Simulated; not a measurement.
Here is a crystal structure:

```cif
data_structure
_symmetry_space_group_name_H-M 'P 4/n m m :1'
_symmetry_Int_Tables_number 129
_cell_length_a 3.7690
_cell_length_b 3.7690
_cell_length_c 6.2780
_cell_angle_alpha 90.000
_cell_angle_beta 90.000
_cell_angle_gamma 90.000
_cell_volume 89.18
loop_
_atom_site_label
_atom_site_type_symbol
_atom_site_symmetry_multiplicity
_atom_site_Wyckoff_symbol
_atom_site_fract_x
_atom_site_fract_y
_atom_site_fract_z
_atom_site_occupancy
Mn1 Mn 2 a 0.00000 0.00000 0.00000 1
Mn2 Mn 2 c 0.50000 0.00000 0.67000 1
As1 As 2 c 0.50000 0.00000 0.26500 1
```

**What would you see if this were drawn?**

The stoichiometry is Mn$_{2}$As. Symmetry: P4/nmm (No. 129), primitive tetragonal lattice. The cell comprises 2 formula units: 4 Mn, 2 As. Each As atom has nine Mn at 2.51 to 2.70 Å around it. Mn takes two kinds of site: 2a with eight Mn and four As in a distorted cuboctahedral arrangement (2.67 to 2.80 Å to Mn, 2.51 Å to As); 2c with five As and four Mn (2.54 to 2.70 Å to As, 2.80 Å to Mn). The bonds build a three-dimensional framework.

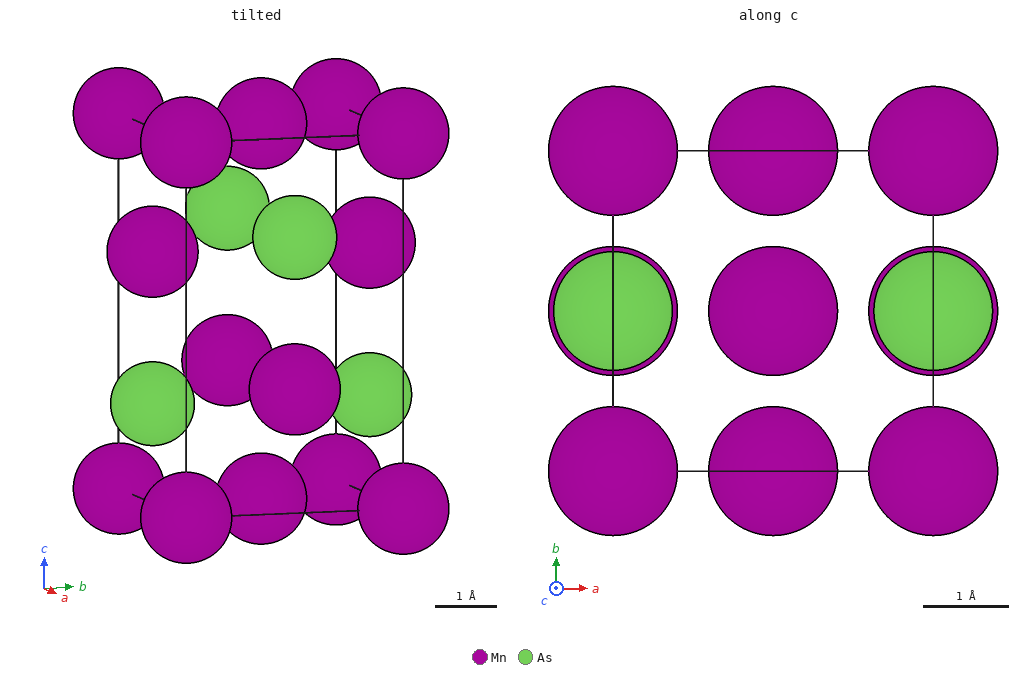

Structure drawing (spheres-only), viewed slightly off an axis and along the c axis. The box is the conventional unit cell; atoms on or close to its faces, edges and corners are drawn wherever they repeat.

Provenance: a structure as deposited in the Crystallography Open Database. Earlier steps of the study may have refined or changed the cell and positions. The program was used for an electronic-structure calculation on it.

At this level of theory the cell isn't at rest (stretched, at -8 GPa), so its distances can differ from those at equilibrium, the more so the softer the solid.

Run time: the PBE single point behind this (6 atoms in its input) took 29 s of wall time on one thread of Arm Neoverse V2, with a peak memory of 0.52 GiB. The command was `dft run input.yaml --threads 1 --pin off --max-ram 2560MiB --backend cpu --events-out ev --progress --plain --runs-dir out`. The host was shared with other jobs. The program was a development build.
